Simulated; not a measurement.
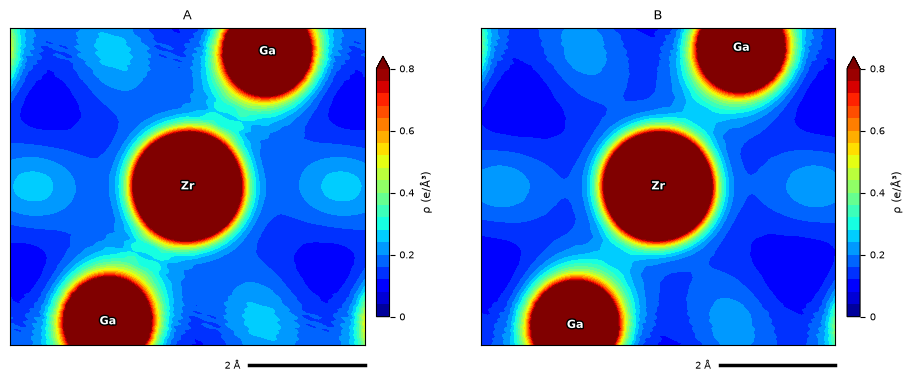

ZrGa$_{3}$. The valence charge density (pseudo) of two cells that differ in size and shape, on the (11̄0) plane of each (indices in the axes of the calculation cell), at one length scale and on one colour scale; one has 16.9 and the other 18.3 Å³ an atom.

All numbers below come from DFT PBE, scalar-relativistic, plane waves, PAW.

The larger cell:

```yaml
crystal:
  lattice:
    - [-1.97795, 1.97795, 4.66655]
    - [1.97795, -1.97795, 4.66655]
    - [1.97795, 1.97795, -4.66655]
  atoms:
    - { symbol: Zr, position: [0.00000, 0.00000, 0.00000] }
    - { symbol: Ga, position: [0.50000, 0.50000, 0.00000] }
    - { symbol: Ga, position: [0.75000, 0.25000, 0.50000] }
    - { symbol: Ga, position: [0.25000, 0.75000, 0.50000] }
```

The smaller cell: a = 5.332 Å, b = 5.332 Å, c = 5.332 Å, α = 137.81°, β = 137.81°, γ = 61.19°.

Question: Which panel shows the smaller cell, and what does the compression change?

Answer: Panel A is the smaller cell, by 7 % in volume. From the larger cell to the smaller, Zr–Ga goes from 2.80 to 2.71 Å, and the density at its midpoint from 0.24 to 0.28 e/Å³; the pressure goes from −3.2 to 4.6 GPa.

Of two timed runs behind this (PBE single point; inputs of 4 atoms), the shorter needed 34 s of wall time and the longer 41 s, on 2 threads of Arm Neoverse N1. Launch command: `dft run input.yaml --threads 2 --pin off --max-ram 4096MiB --backend cpu --events-out ev --progress --plain --runs-dir out`. The hosts were shared, so the times are rough. The program was a development build.
